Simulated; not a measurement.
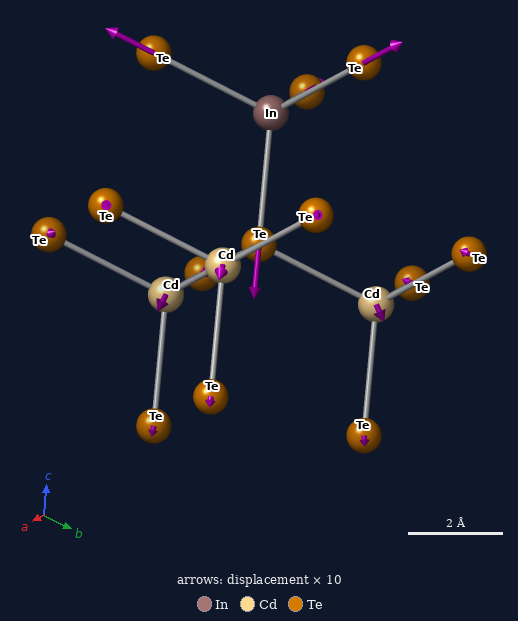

A relaxation of a defect cell of composition Cd$_{15}$InTe$_{16}$. The starting structure is drawn; purple arrows show the displacements, 10 times their true length.

A ball-and-stick model of the atoms within 5.0 Å of the atom that moves most (axes of the cell of the calculation), seen slightly off an axis.

All numbers below come from DFT PBE, scalar-relativistic, plane waves, PAW. Settings: plane-wave cutoff 420 eV; k-point mesh 2 × 2 × 2; occupations gaussian; smearing width 0.02 eV; mesh shifted by (0.5, 0.5, 0.5); collinear spin; atoms relaxed in a fixed cell; force threshold 0.03 eV/Å; at most 40 steps.

**What did the optimiser do to the structure, and how much energy did it gain?**

Over 2 geometry steps the energy falls by 0.101 eV per cell of the calculation. Largest force component: 0.22 eV/Å at the start, 0.012 eV/Å at the end. The largest moves, 0.12 Å, are those of Te atoms. Largest moves by element: Te 0.12 Å, Cd 0.04 Å. In stays in place. The lattice vectors keep their values. Some distances before and after: In–Te 2.867 → 2.986 Å, Cd–Te 2.867 → 2.855 Å. Bond angles that change, for instance: Te–Cd–Te 109.5° → 107.4°. The run took 3.2 min on 8 threads of Arm Neoverse V1, on a shared host, peak memory 6.9 GiB.
